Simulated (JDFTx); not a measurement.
# Geometry relaxation, with input and output: Be (part 2 of 2)

Be (2 atoms in the cell); Kohn-Sham DFT of a periodic cell, PBE with D2, PseudoDojo-SR-PBE-0.5-standard, no spin polarisation (JDFTx 1.7.0 (patched build)); cutoff 1197.3 eV, 13×13×8 k-mesh, fermi-dirac of 0.05 eV. The structure derives from an entry of the Crystallography Open Database.

**Output, continued**
```
-------- Electronic minimization -----------
Will mix electronic density at each iteration.
	FillingsUpdate:  mu: +0.325267645  nElectrons: 8.000000
	FillingsUpdate:  mu: +0.325440137  nElectrons: 8.000000
SCF: Cycle:  0   F: -27.919150607900963   dF: -4.036e-06   |Residual|: 1.467e-04   |deigs|: 3.267e-05
	FillingsUpdate:  mu: +0.325437676  nElectrons: 8.000000
SCF: Cycle:  1   F: -27.919150631061981   dF: -2.316e-08   |Residual|: 7.687e-05   |deigs|: 1.681e-05
	FillingsUpdate:  mu: +0.325434867  nElectrons: 8.000000
SCF: Cycle:  2   F: -27.919150648000620   dF: -1.694e-08   |Residual|: 7.061e-06   |deigs|: 6.588e-05
	FillingsUpdate:  mu: +0.325434645  nElectrons: 8.000000
SCF: Cycle:  3   F: -27.919150648211996   dF: -2.114e-10   |Residual|: 1.901e-06   |deigs|: 3.002e-05
	FillingsUpdate:  mu: +0.325434593  nElectrons: 8.000000
SCF: Cycle:  4   F: -27.919150648277743   dF: -6.575e-11   |Residual|: 4.189e-07   |deigs|: 2.395e-05
SCF: Converged (|Delta E|<1.000000e-09 for 2 iters).

Setting wave functions to eigenvectors of Hamiltonian
# Lattice vectors:
R =
[      4.25259     -2.12629            0  ]
[            0      3.68285            0  ]
[            0            0      6.66026  ]
unit cell volume = 104.311

# Strain tensor in Cartesian coordinates:
[   -0.0152835            0            0  ]
[            0   -0.0152835            0  ]
[            0            0   -0.0166679  ]

# Stress tensor in Cartesian coordinates [Eh/a0^3]:
[   1.5443e-06            0            0  ]
[            0   1.5443e-06            0  ]
[            0            0 -4.75829e-07  ]

# Ionic positions in lattice coordinates:
ion Be   0.666666666666667   0.333333333333333   0.750000000000000 1
ion Be   0.333333333333333   0.666666666666667   0.250000000000000 1

# Forces in Cartesian coordinates:
force Be   0.000000000000000   0.000000000000000  -0.000000000000000 1
force Be  -0.000000000000000  -0.000000000000000  -0.000000000000000 1

# Energy components:
   Eewald =      -12.3651710638141275
       EH =        4.1805467311274311
     Eloc =      -14.5387664970361463
      Enl =      -17.7486256154182485
     EvdW =       -0.0098566561452200
      Exc =       -4.9160801696190184
       KE =       17.4788416281128676
-------------------------------------
     Etot =      -27.9191116427924655
       TS =        0.0000390054852784
-------------------------------------
        F =      -27.9191506482777427

LatticeMinimize: Iter:   3  F: -27.919150648277743  |grad|_K:  4.875e-05  alpha:  1.000e+00  linmin: -8.927e-01

#--- Lowdin population analysis ---
# oxidation-state Be +0.742 +0.742

-------- Electronic minimization -----------
Will mix electronic density at each iteration.
	FillingsUpdate:  mu: +0.325434593  nElectrons: 8.000000
	FillingsUpdate:  mu: +0.325503180  nElectrons: 8.000000
SCF: Cycle:  0   F: -27.919150632851029   dF: -2.889e-08   |Residual|: 1.129e-05   |deigs|: 8.226e-06
	FillingsUpdate:  mu: +0.325503054  nElectrons: 8.000000
SCF: Cycle:  1   F: -27.919150670609032   dF: -3.776e-08   |Residual|: 1.682e-05   |deigs|: 1.950e-05
	FillingsUpdate:  mu: +0.325502984  nElectrons: 8.000000
SCF: Cycle:  2   F: -27.919150671010261   dF: -4.012e-10   |Residual|: 1.498e-05   |deigs|: 6.517e-06
	FillingsUpdate:  mu: +0.325502496  nElectrons: 8.000000
SCF: Cycle:  3   F: -27.919150671156864   dF: -1.466e-10   |Residual|: 4.384e-06   |deigs|: 4.362e-06
SCF: Converged (|Delta E|<1.000000e-09 for 2 iters).

Setting wave functions to eigenvectors of Hamiltonian
# Lattice vectors:
R =
[      4.25205     -2.12602            0  ]
[            0      3.68238            0  ]
[            0            0      6.66055  ]
unit cell volume = 104.289

# Strain tensor in Cartesian coordinates:
[   -0.0154084            0            0  ]
[            0   -0.0154084            0  ]
[            0            0   -0.0166252  ]

# Stress tensor in Cartesian coordinates [Eh/a0^3]:
[  9.53264e-08            0            0  ]
[            0  9.53264e-08            0  ]
[            0            0 -5.36061e-08  ]

# Ionic positions in lattice coordinates:
ion Be   0.666666666666667   0.333333333333333   0.750000000000000 1
ion Be   0.333333333333333   0.666666666666667   0.250000000000000 1

# Forces in Cartesian coordinates:
force Be  -0.000000000000000   0.000000000000000  -0.000000000000000 1
force Be  -0.000000000000000   0.000000000000000  -0.000000000000000 1

# Energy components:
   Eewald =      -12.3660612502609268
       EH =        4.1802888390644570
     Eloc =      -14.5377628869972195
      Enl =      -17.7486533613443136
     EvdW =       -0.0098595605344471
      Exc =       -4.9161670916598172
       KE =       17.4791034020558875
-------------------------------------
     Etot =      -27.9191119096763778
       TS =        0.0000387614804859
-------------------------------------
        F =      -27.9191506711568636

LatticeMinimize: Iter:   4  F: -27.919150671156864  |grad|_K:  3.164e-06  alpha:  1.000e+00  linmin: -9.901e-01

#--- Lowdin population analysis ---
# oxidation-state Be +0.742 +0.742

-------- Electronic minimization -----------
Will mix electronic density at each iteration.
	FillingsUpdate:  mu: +0.325502496  nElectrons: 8.000000
	FillingsUpdate:  mu: +0.325505648  nElectrons: 8.000000
SCF: Cycle:  0   F: -27.919150671058826   dF: -8.586e-11   |Residual|: 7.912e-07   |deigs|: 1.989e-06
	FillingsUpdate:  mu: +0.325505644  nElectrons: 8.000000
SCF: Cycle:  1   F: -27.919150671246502   dF: -1.877e-10   |Residual|: 1.023e-06   |deigs|: 1.241e-05
SCF: Converged (|Delta E|<1.000000e-09 for 2 iters).

Setting wave functions to eigenvectors of Hamiltonian
# Lattice vectors:
R =
[      4.25202     -2.12601            0  ]
[            0      3.68235            0  ]
[            0            0      6.66058  ]
unit cell volume = 104.288

# Strain tensor in Cartesian coordinates:
[   -0.0154158            0            0  ]
[            0   -0.0154158            0  ]
[            0            0   -0.0166207  ]

# Stress tensor in Cartesian coordinates [Eh/a0^3]:
[  2.01963e-09            0            0  ]
[            0  2.01963e-09            0  ]
[            0            0  8.42267e-09  ]

# Ionic positions in lattice coordinates:
ion Be   0.666666666666667   0.333333333333333   0.750000000000000 1
ion Be   0.333333333333333   0.666666666666667   0.250000000000000 1

# Forces in Cartesian coordinates:
force Be  -0.000000000000000  -0.000000000000000   0.000000000000000 1
force Be   0.000000000000000  -0.000000000000000   0.000000000000000 1

# Energy components:
   Eewald =      -12.3661065847611553
       EH =        4.1802750109751790
     Eloc =      -14.5377105240183333
      Enl =      -17.7486542543508108
     EvdW =       -0.0098597040094880
      Exc =       -4.9161713112462886
       KE =       17.4791154397142137
-------------------------------------
     Etot =      -27.9191119276966830
       TS =        0.0000387435498204
-------------------------------------
        F =      -27.9191506712465021

LatticeMinimize: Iter:   5  F: -27.919150671246502  |grad|_K:  1.939e-07  alpha:  1.000e+00  linmin:  7.773e-02
LatticeMinimize: Converged (|Delta F|<1.000000e-06 for 2 iters).

#--- Lowdin population analysis ---
# oxidation-state Be +0.742 +0.742

Dumping 'run.eigStats' ...
	eMin: -3.341045 at state 0 ( [ +0.000000 +0.000000 +0.000000 ] spin 0 )
	HOMO: +0.322902 at state 70 ( [ +0.153846 +0.230769 +0.000000 ] spin 0 )
	mu  : +0.325506
	LUMO: +0.328240 at state 75 ( [ +0.153846 +0.307692 +0.000000 ] spin 0 )
	eMax: +1.057023 at state 10 ( [ +0.000000 +0.153846 +0.000000 ] spin 0 )
	HOMO-LUMO gap: +0.005338
	Optical gap  : +0.045563 at state 103 ( [ +0.307692 +0.307692 +0.375000 ] spin 0 )
Done!
```

**Trajectory as extended XYZ (Å, eV, eV/Å), 6 frames, from step=0 to step=5**
```
2
Lattice="2.2853 0.0000 0.0000 -1.1427 1.9791 0.0000 0.0000 0.0000 3.5842" Properties=species:S:1:pos:R:3:forces:R:3 step=0 energy=-759.70515
Be    1.1426    0.6597    2.6882    0.0000   0.0000   0.0000
Be    0.0000    1.3194    0.8961    0.0000   0.0000   0.0000
2
Lattice="2.2796 0.0000 0.0000 -1.1398 1.9742 0.0000 0.0000 0.0000 3.5730" Properties=species:S:1:pos:R:3:forces:R:3 step=1 energy=-759.70939
Be    1.1398    0.6581    2.6798    0.0000   0.0000   0.0000
Be    0.0000    1.3161    0.8933    0.0000   0.0000   0.0000
2
Lattice="2.2522 0.0000 0.0000 -1.1261 1.9505 0.0000 0.0000 0.0000 3.5212" Properties=species:S:1:pos:R:3:forces:R:3 step=2 energy=-759.71875
Be    1.1261    0.6502    2.6409    0.0000   0.0000   0.0000
Be    0.0000    1.3003    0.8803    0.0000   0.0000   0.0000
2
Lattice="2.2504 0.0000 0.0000 -1.1252 1.9489 0.0000 0.0000 0.0000 3.5245" Properties=species:S:1:pos:R:3:forces:R:3 step=3 energy=-759.71879
Be    1.1252    0.6496    2.6433    0.0000   0.0000   0.0000
Be    0.0000    1.2993    0.8811    0.0000   0.0000   0.0000
2
Lattice="2.2501 0.0000 0.0000 -1.1250 1.9486 0.0000 0.0000 0.0000 3.5246" Properties=species:S:1:pos:R:3:forces:R:3 step=4 energy=-759.71879
Be    1.1250    0.6495    2.6435    0.0000   0.0000   0.0000
Be    0.0000    1.2991    0.8812    0.0000   0.0000   0.0000
2
Lattice="2.2501 0.0000 0.0000 -1.1250 1.9486 0.0000 0.0000 0.0000 3.5246" Properties=species:S:1:pos:R:3:forces:R:3 step=5 energy=-759.71879
Be    1.1250    0.6495    2.6435    0.0000   0.0000   0.0000
Be    0.0000    1.2991    0.8812    0.0000   0.0000   0.0000
```

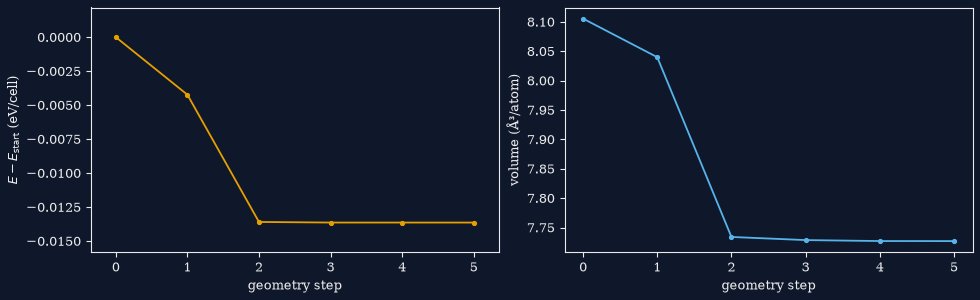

*Progress of the relaxation, step by step (steps are counted from 0).*

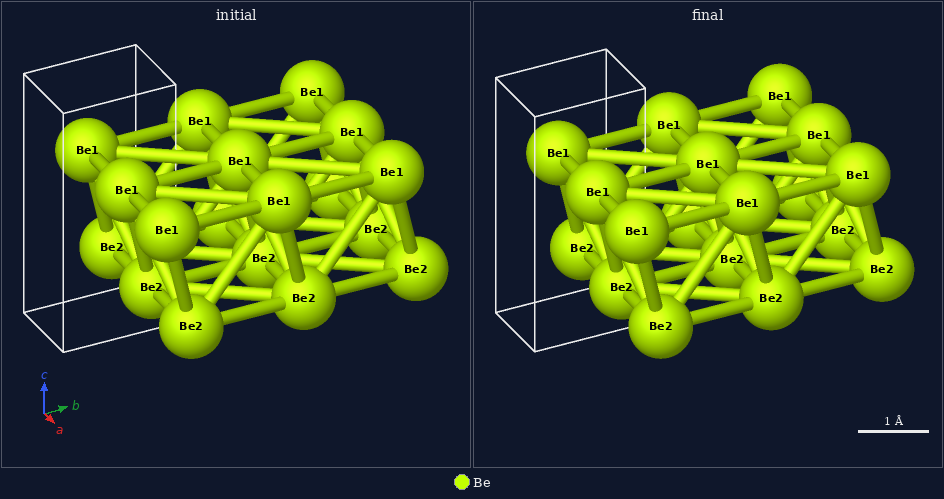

*Before (left) and after (right) the relaxation, at one scale (ball-and-stick view of the cell of the calculation, repeated 3 × 3 × 1, seen slightly off an axis).*

The atoms keep their places relative to the cell (all moves are under 0.005 Å). The drawn cell changes as follows: a = b 2.285 → 2.250 Å (−1.5 %), c 3.584 → 3.525 Å (−1.7 %); the volume changes by −4.7 %. Among the contacts that change: Be1–Be2 2.225 → 2.189 Å, Be1–Be1 2.285 → 2.250 Å. The space group stays P6_3/mmc (No. 194). After 5 geometry steps the energy has fallen by 13.6 meV per cell of the calculation. All forces vanish by symmetry, so only the cell relaxes. (Atoms are counted from 1 in the order of the input.)

This output came from the following input.

**Input file**
```
include Be.lattice
coords-type Lattice
include Be.ionpos

ion-species pseudo/Be.upf
elec-cutoff 44 352
elec-ex-corr gga-PBE
van-der-waals
kpoint-folding 13 13 8
elec-smearing Fermi 0.0018374661
elec-n-bands 9
electronic-SCF nIterations 100 energyDiffThreshold 1e-09
electronic-minimize nIterations 30 energyDiffThreshold 1e-7
forces-output-coords Cartesian
lattice-minimize nIterations 40 energyDiffThreshold 1e-6

dump-name run.$VAR
dump End Ecomponents EigStats BandEigs Kpoints Forces Stress
```

**File Be.lattice**
```
lattice \
    4.3185911126    -2.1592955563     0.0000000000 \
    0.0000000000     3.7400096121     0.0000000000 \
    0.0000000000     0.0000000000     6.7731563759
```

**File Be.ionpos**
```
ion Be     0.6666666667     0.3333333333     0.7500000000 1
ion Be     0.3333333333     0.6666666667     0.2500000000 1
```

Run as:
```bash
jdftx -c 1 -i Be.in -o Be.out
```

**Key numbers**

- outcome: converged
- space group (tolerance 0.01 Å): P6₃/mmc (194)
- electrons treated: 8
- free energy: −759.7188 eV
- Fermi energy: 8.857 eV
- gap on the k-point mesh: none (metallic)
- pressure: 0.00 GPa
- final volume: 15.45 Å³
- largest force (length of the vector) at the end: under 0.001 eV/Å
- final cell: a = 2.250 Å, b = 2.250 Å, c = 3.525 Å, α = 90.00°, β = 90.00°, γ = 120.00°
- hardware: 1 thread of Arm Neoverse V1, 24 GiB of memory available, shared host
